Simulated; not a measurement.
Single-point calculation, with input and output: Cs₂O

The run: single-point calculation of Cs₂O (3 atoms in the cell). Method and program: DFT, pw91, plane waves, PAW.

The structure derives from an entry of the Crystallography Open Database. The geometry comes from this level: r2SCAN.

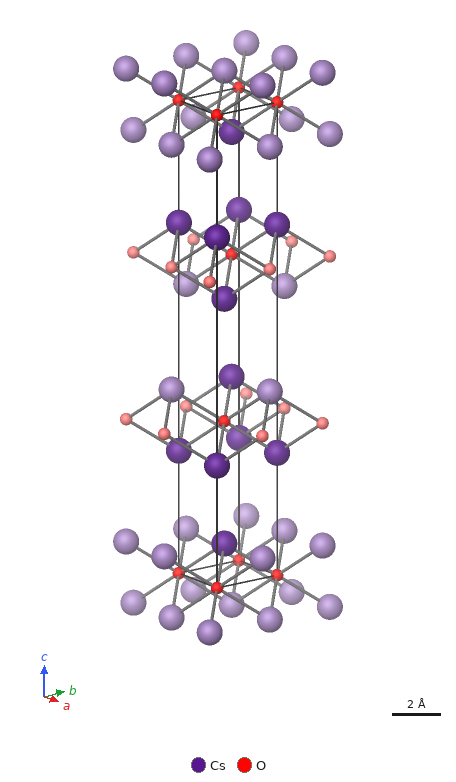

The input geometry (ball-and-stick view of the cell 3 times as large as that of the calculation, set on its symmetry axes, seen slightly off an axis; neighbours outside the cell are drawn fainter). An atom can appear more than once, as a periodic image. Near neighbours in the periodic cell (some may lie outside the picture): Cs has 3 O at 2.85 Å; O has 6 Cs at 2.85 Å.

### Input file
```yaml
crystal:
  lattice:
    - [2.0938251249, 1.2088704995, 6.75678232]
    - [-2.0938251249, 1.2088704995, 6.75678232]
    - [0.0, -2.417740999, 6.75678232]
  atoms:
    - { symbol: Cs, position: [0.2588436384, 0.2588436384, 0.2588436384] }
    - { symbol: Cs, position: [0.7411563616, 0.7411563616, 0.7411563616] }
    - { symbol: O, position: [0.0, 0.0, 0.0] }
kpoints:
  mp_grid: { grid: [6, 6, 6] }
hamiltonian:
  xc: pw91
scf:
  occupations: { method: fixed }
  n_extra_bands: 4
output:
  forces: true
  stress: true
  eigenvalues: true
```

Hardware: 4 threads of Arm Neoverse N1, 112 GiB of memory available, shared host.

Command:
```bash
dft run input.yaml --threads 4 --pin off --max-ram 3686MiB --backend cpu --events-out ev --progress --plain --runs-dir out
```

### Output
```
Error: YAML parse error: error: line 13 column 7: hamiltonian.xc: unknown variant `pw91`, expected one of `lda`, `lda-pw`, `pw92`, `pbe`, `pbesol`, `rpbe`, `revpbe`, `blyp`, `pbe0`, `revpbe0`, `b3lyp`, `b3lyp5`, `hse06`, `wpbeh`, `hiss`, `lc_wpbe`, `cam_b3lyp`, `hf`, `r2scan`, `r2scanh`, `r2scan0`, `r2scan50`
  --> <input>:13:7
   |
11 |   mp_grid: { grid: [6, 6, 6] }
12 | hamiltonian:
13 |   xc: pw91
   |       ^ hamiltonian.xc: unknown variant `pw91`, expected one of `lda`, `lda-pw`, `pw92`, `pbe`, `pbesol`, `rpbe`, `revpbe`, `blyp`, `pbe0`, `revpbe0`, `b3lyp`, `b3lyp5`, `hse06`, `wpbeh`, `hiss`, `lc_wpbe`, `cam_b3lyp`, `hf`, `r2scan`, `r2scanh`, `r2scan0`, `r2scan50`
14 | scf:
15 |   occupations: { method: fixed }
   |
```

### Outcome

| quantity | value |
| --- | --- |
| outcome | refused by the program |
| space group (tolerance 0.01 Å) | R-3m (166) |

Some settings of this run were drawn to be unusual or wrong. The program refused the input: “YAML parse error: error: line 13 column 7: hamiltonian.xc: unknown variant `pw91`, expected one of `lda`, `lda-pw`, `pw92`, `pbe`, `pbesol`, `rpbe`, `revpbe`, `blyp`, `pbe0`, `revpbe0`, `b3lyp`, `b3lyp5`, `hse06`, `wpbeh`, `hiss`, `lc_wpbe`, `cam_b3lyp`, `hf`, `r2scan`, `r2scanh`, `r2scan0`, `r2scan50` --> …”

The run behind this (3 atoms in its input) lasted 0.03 s of wall time on 4 threads of Arm Neoverse N1. The machine was shared, so the time is rough. The program was a development build.
